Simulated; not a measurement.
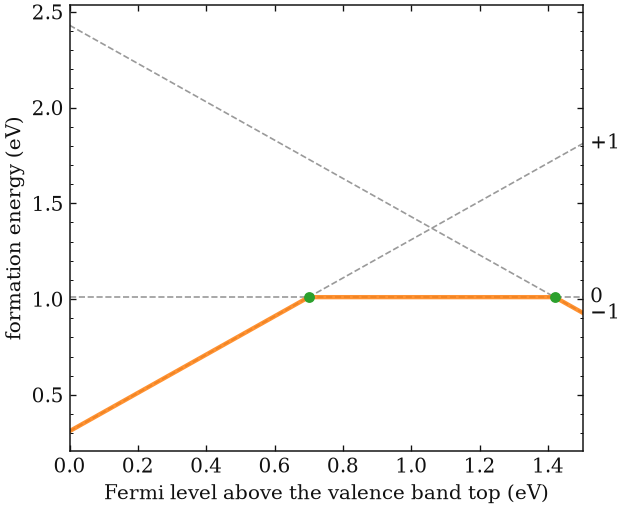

How it was computed, with an electronic-structure code: charge states of a point defect in a periodic supercell, each relaxed, energies over the elements' standard states with the Fermi level at the host's valence band top, point-charge and potential alignment terms added, no band filling term, levels over that top; plane waves with PAW datasets; energies extrapolated to zero smearing. Level: PBE, allowed.

host atoms in supercell 32; wave cutoff 420 eV; k mesh 2×2×2; occupations Gaussian; smearing width 0.01 eV; k shift (0.5, 0.5, 0.5) (mesh steps); start displacement 0 Å; defect kind substitution; removed element Al; added element Ti; defect place (0, 0, 0) (fraction of the host cell vector); host gap 1.504 eV; static dielectric xx yy zz (11.56, 11.56, 11.56).

Cell as given: a = 4.050 Å, b = 4.050 Å, c = 4.050 Å, α = 60.00°, β = 60.00°, γ = 60.00°; 2 atoms.

Caption: Formation energy of each charge state against the Fermi level for substitution (removed Al, added Ti) in AlAs. The thick line follows the lowest charge state; the axis spans the host's computed gap.

The stable charge changes at 0.70 eV (+1/0) and 1.42 eV (0/−1) above the valence band top. Of the charges run, the lowest is +1 at the valence band top, 0 at mid-gap and −1 at the conduction band bottom, 1.50 eV higher. With the Fermi level at mid-gap the formation energy is 1.0 eV against the elements' standard states.

Keep in mind: a crossing between the sampled k points may be missed; charged cell in a neutralising background; coarse k mesh; narrow smearing for a metal; potential alignment in doubt; small supercell; starting moments lost; symmetry that the supercell leaves at the site kept.

Wall times with 32 atoms in the input: PBE single point, 13 s on 4 threads of Arm Neoverse V1; PBE relaxation (3 runs), 76 to 95 s each on 4 threads of Arm Neoverse V2. Launch command: `dft run input.yaml --threads 4 --pin off --max-ram 6144MiB --backend cpu --events-out ev --progress --plain --runs-dir out`. Each time covers all that its run computed. The machines were shared, and the program was a development build.
